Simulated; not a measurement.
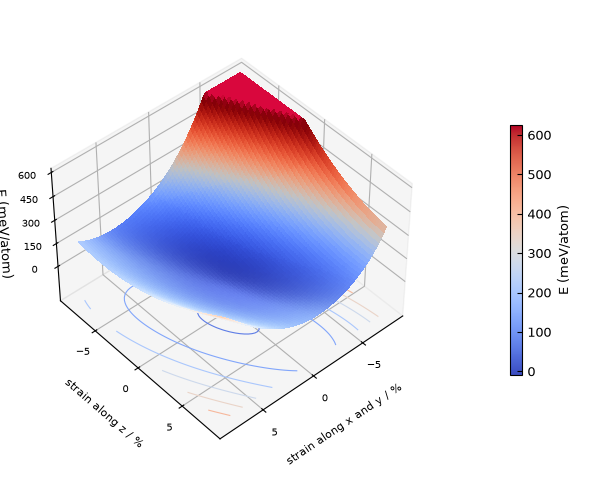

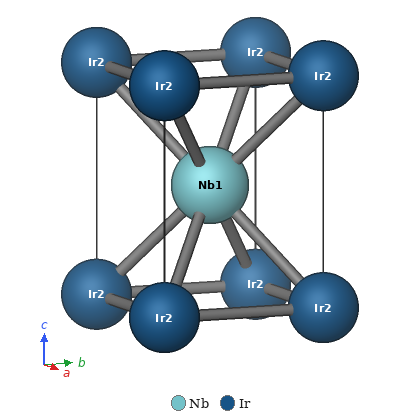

Energy landscape of NbIr (P4/mmm, No. 123; 2 atoms in the cell). The cell is strained homogeneously, by one strain along x and y and another along z, with fractional coordinates fixed (x along [1 0 0], z along [0 0 1] of the conventional cell). First axis: strain along x and y. Second axis: strain along z. The scan uses a 5 × 5 grid. Points are written as (first, second). Energies: meV/atom, counted from the lowest grid point. The reference cell is the one listed in the database, not relaxed at this level. Theory: DFT PBE, scalar-relativistic, plane waves, PAW. Settings: cutoff 420 eV, k-mesh 16×16×12 in the order of the run's cell vectors, gaussian smearing 0.15 eV, no spin polarisation.

Drawn: a relief with its contours projected below, the highest walls cut off. Between grid points the surface is interpolated. The second picture is the structure at the lowest point

Summarise what can be read from the map.

The lowest grid point is at (0 %, 0 %). The bottom of the well lies between grid points, at about (1 %, 1 %), about 9.2 meV/atom lower on the interpolated surface. It is the only kind of minimum in the scanned range. The highest grid point, (−8 %, −8 %), lies 1213 meV/atom above the lowest. Round the minimum the valley is strongly tilted: raising strain along x and y shifts the best value of strain along z downwards (coupling k₁₂/√(k₁₁k₂₂) about 0.6).

Grid values (meV/atom):

```tsv
strain along z ↓, strain along x and y →	−8	−4	0	4	8
8	350	96	70	206	455
4	423	94	7	96	313
0	578	160	0	35	211
−4	835	308	67	37	160
−8	1213	565	226	115	170
```
